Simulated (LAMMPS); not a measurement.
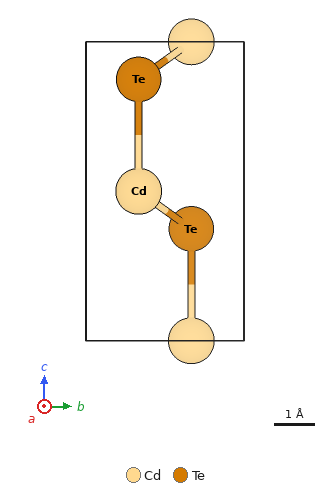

The input geometry (ball-and-stick view of the cell of the calculation, along the a axis). Near neighbours in the crystal (not all of them lie inside the picture): Cd has 4 Te at 2.84 Å; Te has 4 Cd at 2.84 Å.

CdTe: geometry relaxation

CdTe (P6₃mc, 4 atoms in the cell), computed with classical potential CdTe.bop.table (style bop) (LAMMPS 22 Jul 2025 update 4).

The structure derives from a Materials Project entry. The geometry comes from this level: r2SCAN.

**Input**
```
units metal
boundary p p p
atom_style atomic
read_data data.lmp
pair_style bop
pair_coeff * * CdTe.bop.table Cd Te
comm_modify cutoff 15.0
thermo_style custom step pe press pxx pyy pzz pyz pxz pxy vol fmax
thermo_modify format float %.8f
dump 1 all custom 10 dump.lmp id type x y z fx fy fz
dump_modify 1 sort id format float %.8f
thermo 10
fix 1 all box/relax tri 0.0 vmax 0.001
min_style cg
minimize 0.0 1.0e-6 400 4000
minimize 0.0 1.0e-6 400 4000
unfix 1
undump 1
write_dump all custom end.lmp id type x y z modify sort id format float %.8f
run 0
```

**File data.lmp**
```
crystal

4 atoms
2 atom types

0.0 4.63408649 xlo xhi
0.0 4.01323662 ylo yhi
0.0 7.59629688 zlo zhi
-2.31704324 0.00000000 -0.00000000 xy xz yz

Masses

1 112.4140
2 127.6000

Atoms

1 1 0.00000000 2.67549108 0.00201936
2 1 2.31704324 1.33774554 3.80016779
3 2 0.00000000 2.67549108 2.84659197
4 2 2.31704324 1.33774554 6.64474041
```

Hardware: 1 thread of Arm Neoverse V2, 112 GiB of memory available, shared host.

Launch command:
```bash
lmp -in in.lmp -log none -nocite
```

**What the program printed**
```
using 1 OpenMP thread(s) per MPI task
Reading data file ...
  triclinic box = (0 0 0) to (4.6340865 4.0132366 7.5962969) with tilt (-2.3170432 0 -0)
WARNING: Triclinic box skew is large. LAMMPS will run inefficiently. (src/src/domain.cpp:221)
  1 by 1 by 1 MPI processor grid
  reading atoms ...
  4 atoms
  read_data CPU = 0.000 seconds
Neighbor list info ...
  max neighbors/atom: 2000, page size: 100000
  master list distance cutoff = 6.9
  ghost atom cutoff = 15
  binsize = 3.45, bins = 3 2 3
  1 neighbor lists, perpetual/occasional/extra = 1 0 0
  (1) pair bop, perpetual
      attributes: full, newton on, ghost
      pair build: full/bin/ghost
      stencil: full/ghost/bin/3d
      bin: standard
Setting up cg style minimization ...
  Unit style    : metal
  Current step  : 0
WARNING: Energy due to 6 extra global DOFs will be included in minimizer energies
 (src/src/min.cpp:222)
Per MPI rank memory allocation (min/avg/max) = 6.554 | 6.554 | 6.554 Mbytes
   Step         PotEng         Press           Pxx            Pyy            Pzz            Pyz            Pxz            Pxy           Volume          Fmax
         0  -8.39974491 57990.69398101 58623.53669783 58623.53742188 56725.00782331 -0.00000000 -0.00000000 -0.00134327 141.27354111 0.02223534
        10  -8.52955108 41045.00086880 41551.07711398 41545.49383481 40038.43165759 -0.00000042 0.00000160 -2013.23623066 145.50525628 0.05591020
        20  -8.61828080 26094.04901492 26485.70058099 26452.54323930 25343.90322448 0.00000204 0.00000827 -3379.87706619 149.81299006 0.09048511
        30  -8.67033615 12944.29579064 13201.23363495 13169.24670479 12462.40703217 0.00000034 0.00000108 -3951.81101030 154.19036174 0.09997116
        40  -8.69069713 1751.24226870 1819.68914776 1846.42157973 1587.61607861 0.00000614 0.00000199 -2751.55523215 158.49431327 0.05763383
        50  -8.69241133 -37.67366988 -68.29218763 -39.25684088 -5.47198113 0.00000033 -0.00000034 -33.75938511 159.24319457 0.00697544
        60  -8.69243587 0.05325073 0.19522709 0.23019139 -0.26566628 0.00000016 -0.00000015 -0.03785028 159.22692538 0.00001575
        70  -8.69243587 0.00330654 0.00765540 -0.00048022 0.00274444 -0.00000500 0.00000421 -0.00197360 159.22694673 0.00000068
        75  -8.69243587 0.00102040 -0.00378287 0.00344656 0.00339752 -0.00000111 0.00000120 0.00123022 159.22694770 0.00000020
Loop time of 0.030945 on 1 procs for 75 steps with 4 atoms

84.3% CPU use with 1 MPI tasks x 1 OpenMP threads

Minimization stats:
  Stopping criterion = force tolerance
  Energy initial, next-to-last, final =
     -8.39974490787053  -8.69243586762633  -8.69243586762636
  Force two-norm initial, final = 8.8578148 7.5563202e-07
  Force max component initial, final = 5.16919 3.6079262e-07
  Final line search alpha, max atom move = 1 3.6079262e-07
  Iterations, force evaluations = 75 100

MPI task timing breakdown:
Section |  min time  |  avg time  |  max time  |%varavg| %total
---------------------------------------------------------------
Pair    | 0.028933   | 0.028933   | 0.028933   |   0.0 | 93.50
Neigh   | 0          | 0          | 0          |   0.0 |  0.00
Comm    | 0.00046145 | 0.00046145 | 0.00046145 |   0.0 |  1.49
Output  | 0.00025205 | 0.00025205 | 0.00025205 |   0.0 |  0.81
Modify  | 0          | 0          | 0          |   0.0 |  0.00
Other   |            | 0.001299   |            |       |  4.20

Nlocal:              4 ave           4 max           4 min
Histogram: 1 0 0 0 0 0 0 0 0 0
Nghost:           1535 ave        1535 max        1535 min
Histogram: 1 0 0 0 0 0 0 0 0 0
Neighs:              0 ave           0 max           0 min
Histogram: 1 0 0 0 0 0 0 0 0 0
FullNghs:          128 ave         128 max         128 min
Histogram: 1 0 0 0 0 0 0 0 0 0

Total # of neighbors = 128
Ave neighs/atom = 32
Neighbor list builds = 0
Dangerous builds = 0
Setting up cg style minimization ...
  Unit style    : metal
  Current step  : 75
WARNING: Energy due to 6 extra global DOFs will be included in minimizer energies
 (src/src/min.cpp:222)
Per MPI rank memory allocation (min/avg/max) = 7.805 | 7.805 | 7.805 Mbytes
   Step         PotEng         Press           Pxx            Pyy            Pzz            Pyz            Pxz            Pxy           Volume          Fmax
        75  -8.69243587 0.00102040 -0.00378287 0.00344656 0.00339752 -0.00000111 0.00000120 0.00123022 159.22694770 0.00000020
        76  -8.69243587 -0.00096716 0.00062254 -0.00082079 -0.00270323 -0.00000076 0.00000079 0.00136611 159.22694855 0.00000020
Loop time of 0.000596162 on 1 procs for 1 steps with 4 atoms

100.0% CPU use with 1 MPI tasks x 1 OpenMP threads

Minimization stats:
  Stopping criterion = force tolerance
  Energy initial, next-to-last, final =
     -8.69243586762636  -8.69243586762636  -8.69243586762637
  Force two-norm initial, final = 7.7536553e-07 4.8324991e-07
  Force max component initial, final = 3.7594765e-07 2.6865139e-07
  Final line search alpha, max atom move = 1 2.6865139e-07
  Iterations, force evaluations = 1 2

MPI task timing breakdown:
Section |  min time  |  avg time  |  max time  |%varavg| %total
---------------------------------------------------------------
Pair    | 0.00053149 | 0.00053149 | 0.00053149 |   0.0 | 89.15
Neigh   | 0          | 0          | 0          |   0.0 |  0.00
Comm    | 1.1305e-05 | 1.1305e-05 | 1.1305e-05 |   0.0 |  1.90
Output  | 0          | 0          | 0          |   0.0 |  0.00
Modify  | 0          | 0          | 0          |   0.0 |  0.00
Other   |            | 5.337e-05  |            |       |  8.95

Nlocal:              4 ave           4 max           4 min
Histogram: 1 0 0 0 0 0 0 0 0 0
Nghost:           1212 ave        1212 max        1212 min
Histogram: 1 0 0 0 0 0 0 0 0 0
Neighs:              0 ave           0 max           0 min
Histogram: 1 0 0 0 0 0 0 0 0 0
FullNghs:          128 ave         128 max         128 min
Histogram: 1 0 0 0 0 0 0 0 0 0

Total # of neighbors = 128
Ave neighs/atom = 32
Neighbor list builds = 0
Dangerous builds = 0
WARNING: No fixes with time integration, atoms won't move
Setting up Verlet run ...
  Unit style    : metal
  Current step  : 76
  Time step     : 0.001
Per MPI rank memory allocation (min/avg/max) = 5.429 | 5.429 | 5.429 Mbytes
   Step         PotEng         Press           Pxx            Pyy            Pzz            Pyz            Pxz            Pxy           Volume          Fmax
        76  -8.69243587 -0.00096716 0.00062254 -0.00082079 -0.00270323 -0.00000076 0.00000079 0.00136611 159.22694855 0.00000020
Loop time of 1.101e-06 on 1 procs for 0 steps with 4 atoms

90.8% CPU use with 1 MPI tasks x 1 OpenMP threads

MPI task timing breakdown:
Section |  min time  |  avg time  |  max time  |%varavg| %total
---------------------------------------------------------------
Pair    | 0          | 0          | 0          |   0.0 |  0.00
Neigh   | 0          | 0          | 0          |   0.0 |  0.00
Comm    | 0          | 0          | 0          |   0.0 |  0.00
Output  | 0          | 0          | 0          |   0.0 |  0.00
Modify  | 0          | 0          | 0          |   0.0 |  0.00
Other   |            | 1.101e-06  |            |       |100.00

Nlocal:              4 ave           4 max           4 min
Histogram: 1 0 0 0 0 0 0 0 0 0
Nghost:           1212 ave        1212 max        1212 min
Histogram: 1 0 0 0 0 0 0 0 0 0
Neighs:              0 ave           0 max           0 min
Histogram: 1 0 0 0 0 0 0 0 0 0
FullNghs:          128 ave         128 max         128 min
Histogram: 1 0 0 0 0 0 0 0 0 0

Total # of neighbors = 128
Ave neighs/atom = 32
Neighbor list builds = 0
Dangerous builds = 0
```

**Trajectory as extended XYZ (Å, eV, eV/Å), 10 frames, from step=0 to step=76**
```
4
Lattice="4.6341 0.0000 0.0000 -2.3170 4.0132 0.0000 0.0000 0.0000 7.5963" Properties=species:S:1:pos:R:3:forces:R:3 step=0 energy=-8.39974 pressure_GPa=5.80
Cd    0.0000    2.6755    0.0020    0.0000   0.0000   0.0222
Cd    2.3170    1.3377    3.8002    0.0000   0.0000   0.0222
Te    0.0000    2.6755    2.8466    0.0000   0.0000  -0.0222
Te    2.3170    1.3377    6.6447    0.0000   0.0000  -0.0222
4
Lattice="4.6804 0.0000 0.0000 -2.3181 4.0534 0.0000 0.0000 0.0000 7.6697" Properties=species:S:1:pos:R:3:forces:R:3 step=10 energy=-8.52955 pressure_GPa=4.10
Cd   -0.0085    2.6822   -0.0346   -0.0559   0.0005   0.0130
Cd    2.3245    1.3311    3.8002    0.0559  -0.0005   0.0130
Te   -0.0085    2.6822    2.8374   -0.0558   0.0005  -0.0130
Te    2.3245    1.3311    6.6722    0.0558  -0.0005  -0.0130
4
Lattice="4.7268 0.0000 0.0000 -2.3224 4.0935 0.0000 0.0000 0.0000 7.7427" Properties=species:S:1:pos:R:3:forces:R:3 step=20 energy=-8.61828 pressure_GPa=2.61
Cd   -0.0193    2.6889   -0.0711   -0.0905   0.0019   0.0050
Cd    2.3310    1.3244    3.8003    0.0905  -0.0019   0.0050
Te   -0.0193    2.6889    2.8282   -0.0902   0.0019  -0.0050
Te    2.3310    1.3244    6.6995    0.0902  -0.0019  -0.0050
4
Lattice="4.7731 0.0000 0.0000 -2.3326 4.1335 0.0000 0.0000 0.0000 7.8151" Properties=species:S:1:pos:R:3:forces:R:3 step=30 energy=-8.67034 pressure_GPa=1.29
Cd   -0.0344    2.6956   -0.1072   -0.1000   0.0026  -0.0023
Cd    2.3359    1.3177    3.8003    0.1000  -0.0026  -0.0023
Te   -0.0344    2.6956    2.8191   -0.0997   0.0026   0.0023
Te    2.3359    1.3177    6.7267    0.0997  -0.0026   0.0023
4
Lattice="4.8182 0.0000 0.0000 -2.3618 4.1725 0.0000 0.0000 0.0000 7.8837" Properties=species:S:1:pos:R:3:forces:R:3 step=40 energy=-8.69070 pressure_GPa=0.18
Cd   -0.0627    2.7021   -0.1416   -0.0576   0.0007  -0.0095
Cd    2.3350    1.3111    3.8002    0.0576  -0.0007  -0.0095
Te   -0.0627    2.7021    2.8106   -0.0574   0.0007   0.0095
Te    2.3350    1.3111    6.7525    0.0574  -0.0007   0.0095
4
Lattice="4.8283 0.0000 0.0000 -2.4081 4.1814 0.0000 0.0000 0.0000 7.8876" Properties=species:S:1:pos:R:3:forces:R:3 step=50 energy=-8.69241 pressure_GPa=-0.00
Cd   -0.0944    2.7036   -0.1451    0.0070  -0.0006  -0.0040
Cd    2.3204    1.3097    3.7987   -0.0070   0.0006  -0.0040
Te   -0.0944    2.7036    2.8117    0.0070  -0.0006   0.0040
Te    2.3203    1.3097    6.7555   -0.0070   0.0006   0.0040
4
Lattice="4.8287 0.0000 0.0000 -2.4144 4.1818 0.0000 0.0000 0.0000 7.8853" Properties=species:S:1:pos:R:3:forces:R:3 step=60 energy=-8.69244 pressure_GPa=0.00
Cd   -0.0973    2.7036   -0.1445    0.0000   0.0000   0.0000
Cd    2.3171    1.3096    3.7982    0.0000   0.0000   0.0000
Te   -0.0973    2.7036    2.8125    0.0000   0.0000   0.0000
Te    2.3170    1.3096    6.7551    0.0000   0.0000   0.0000
4
Lattice="4.8287 0.0000 0.0000 -2.4144 4.1818 0.0000 0.0000 0.0000 7.8853" Properties=species:S:1:pos:R:3:forces:R:3 step=70 energy=-8.69244 pressure_GPa=0.00
Cd   -0.0973    2.7036   -0.1445    0.0000   0.0000   0.0000
Cd    2.3170    1.3096    3.7981    0.0000   0.0000   0.0000
Te   -0.0973    2.7036    2.8125    0.0000   0.0000   0.0000
Te    2.3170    1.3096    6.7551    0.0000   0.0000   0.0000
4
Lattice="4.8287 0.0000 0.0000 -2.4144 4.1818 0.0000 0.0000 0.0000 7.8853" Properties=species:S:1:pos:R:3:forces:R:3 step=75 energy=-8.69244 pressure_GPa=0.00
Cd   -0.0973    2.7036   -0.1445    0.0000   0.0000   0.0000
Cd    2.3170    1.3096    3.7981    0.0000   0.0000   0.0000
Te   -0.0973    2.7036    2.8125    0.0000   0.0000   0.0000
Te    2.3170    1.3096    6.7551    0.0000   0.0000   0.0000
4
Lattice="4.8287 0.0000 0.0000 -2.4144 4.1818 0.0000 0.0000 0.0000 7.8853" Properties=species:S:1:pos:R:3:forces:R:3 step=76 energy=-8.69244 pressure_GPa=-0.00
Cd   -0.0973    2.7036   -0.1445    0.0000   0.0000   0.0000
Cd    2.3170    1.3096    3.7981    0.0000   0.0000   0.0000
Te   -0.0973    2.7036    2.8125    0.0000   0.0000   0.0000
Te    2.3170    1.3096    6.7551    0.0000   0.0000   0.0000
```

**Key numbers**

```tsv
quantity	value
outcome	converged
space group (tolerance 0.01 Å)	P6₃mc (186)
potential energy	−8.6924 eV
pressure	0.00 GPa
final volume	159.23 Å³
final cell	a = 4.829 Å, b = 4.829 Å, c = 7.885 Å, α = 90.00°, β = 90.00°, γ = 120.00°
peak memory	0.032 GiB
```

Timing: the LAMMPS run behind this (4 atoms in its input) took 0.16 s of wall time on one thread of Arm Neoverse V2. The machine was shared with other jobs, which can slow a run.
